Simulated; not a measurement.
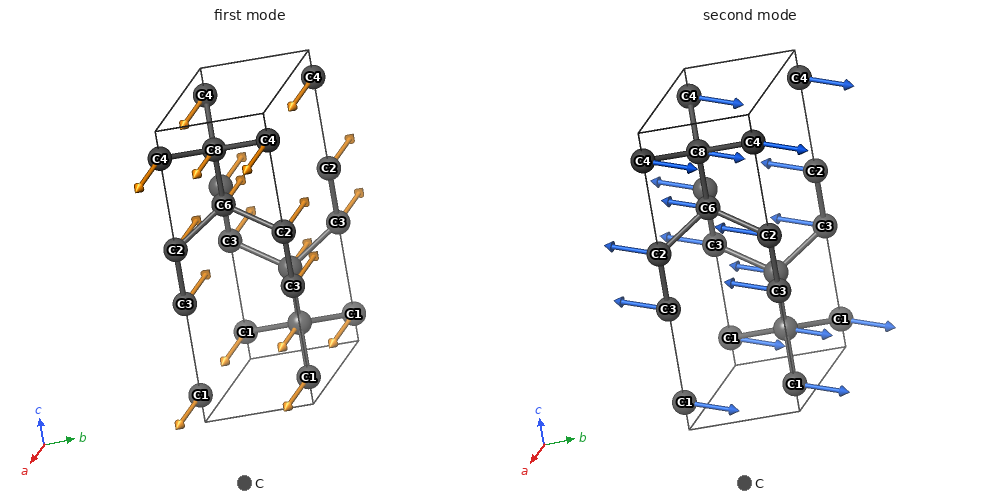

The system is C (P6_3/mmc, No. 194; 8 atoms in the cell); the picture shows the reference structure; its two panels give the patterns of the first and the second mode as arrows. The energy is mapped over two normal modes frozen in (zone-centre modes of the 8-atom cell of this scan). Coordinates scanned: (1) amplitude of mode 4 (390 cm⁻¹), largest displacement; (2) amplitude of mode 5 (390 cm⁻¹), largest displacement. Nothing is relaxed (the cell and all other modes fixed). The grid has 11 × 11 points; 36 points were computed and 85 follow by symmetry. Points are written as (first, second). Energies: eV per cell, counted from the lowest grid point. All numbers below come from DFT PBE, scalar-relativistic, plane waves, PAW. Settings: cutoff 520 eV, k-mesh 12×12×4 in the order of the run's cell vectors, gaussian smearing 0.05 eV, no spin polarisation.

Its coordinates:

```yaml
crystal:
  lattice:
    - [2.51806, 0.00000, 0.00000]
    - [-1.25903, 2.18071, 0.00000]
    - [0.00000, 0.00000, 8.30469]
  atoms:
    - { symbol: C, position: [0.00000, 0.00000, 0.09297] }
    - { symbol: C, position: [0.00000, 0.00000, 0.59297] }
    - { symbol: C, position: [0.00000, 0.00000, 0.40703] }
    - { symbol: C, position: [0.00000, 0.00000, 0.90703] }
    - { symbol: C, position: [0.33333, 0.66667, 0.15553] }
    - { symbol: C, position: [0.66667, 0.33333, 0.65553] }
    - { symbol: C, position: [0.33333, 0.66667, 0.34447] }
    - { symbol: C, position: [0.66667, 0.33333, 0.84447] }
```

Range: amplitude of mode 4 (390 cm⁻¹), largest displacement from −0.116 to 0.116 Å; amplitude of mode 5 (390 cm⁻¹), largest displacement from −0.116 to 0.116 Å.

What will the energy surface look like?

Answer. The lowest grid point is at (0.000 Å, 0.000 Å). It is the only kind of minimum in the scanned range. The highest grid point, (−0.116 Å, −0.116 Å), lies 0.604 eV above the lowest. The gap on the k-mesh is 4.5 eV at the lowest point and runs from 4.4 to 4.5 eV over the map.

| second ↓, first → | −0.116 | −0.093 | −0.070 | −0.046 | −0.023 | 0.000 | 0.023 | 0.046 | 0.070 | 0.093 | 0.116 |
| --- | --- | --- | --- | --- | --- | --- | --- | --- | --- | --- | --- |
| 0.116 | 0.604 | 0.495 | 0.410 | 0.350 | 0.314 | 0.302 | 0.314 | 0.350 | 0.410 | 0.495 | 0.604 |
| 0.093 | 0.495 | 0.386 | 0.302 | 0.241 | 0.205 | 0.193 | 0.205 | 0.241 | 0.302 | 0.386 | 0.495 |
| 0.070 | 0.410 | 0.302 | 0.217 | 0.157 | 0.121 | 0.109 | 0.121 | 0.157 | 0.217 | 0.302 | 0.410 |
| 0.046 | 0.350 | 0.241 | 0.157 | 0.097 | 0.060 | 0.048 | 0.060 | 0.097 | 0.157 | 0.241 | 0.350 |
| 0.023 | 0.314 | 0.205 | 0.121 | 0.060 | 0.024 | 0.012 | 0.024 | 0.060 | 0.121 | 0.205 | 0.314 |
| 0.000 | 0.302 | 0.193 | 0.109 | 0.048 | 0.012 | 0.000 | 0.012 | 0.048 | 0.109 | 0.193 | 0.302 |
| −0.023 | 0.314 | 0.205 | 0.121 | 0.060 | 0.024 | 0.012 | 0.024 | 0.060 | 0.121 | 0.205 | 0.314 |
| −0.046 | 0.350 | 0.241 | 0.157 | 0.097 | 0.060 | 0.048 | 0.060 | 0.097 | 0.157 | 0.241 | 0.350 |
| −0.070 | 0.410 | 0.302 | 0.217 | 0.157 | 0.121 | 0.109 | 0.121 | 0.157 | 0.217 | 0.302 | 0.410 |
| −0.093 | 0.495 | 0.386 | 0.302 | 0.241 | 0.205 | 0.193 | 0.205 | 0.241 | 0.302 | 0.386 | 0.495 |
| −0.116 | 0.604 | 0.495 | 0.410 | 0.350 | 0.314 | 0.302 | 0.314 | 0.350 | 0.410 | 0.495 | 0.604 |

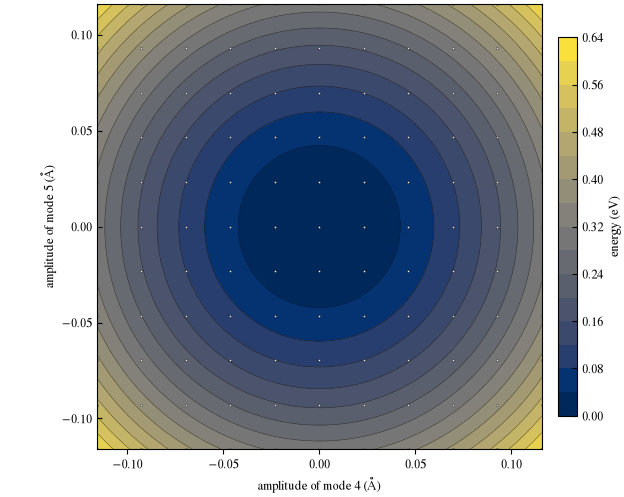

Drawn: filled contours, dots at the grid points. Between grid points the surface is interpolated.

Each point was launched as `dft run input.yaml --threads 2 --pin off --max-ram 4096MiB --backend cpu --events-out ev --progress --plain --runs-dir out`. The whole map (36 points run) took 16 min on 2 threads of Arm Neoverse N1, with other jobs on the host.

PAW datasets: the set soft_1.
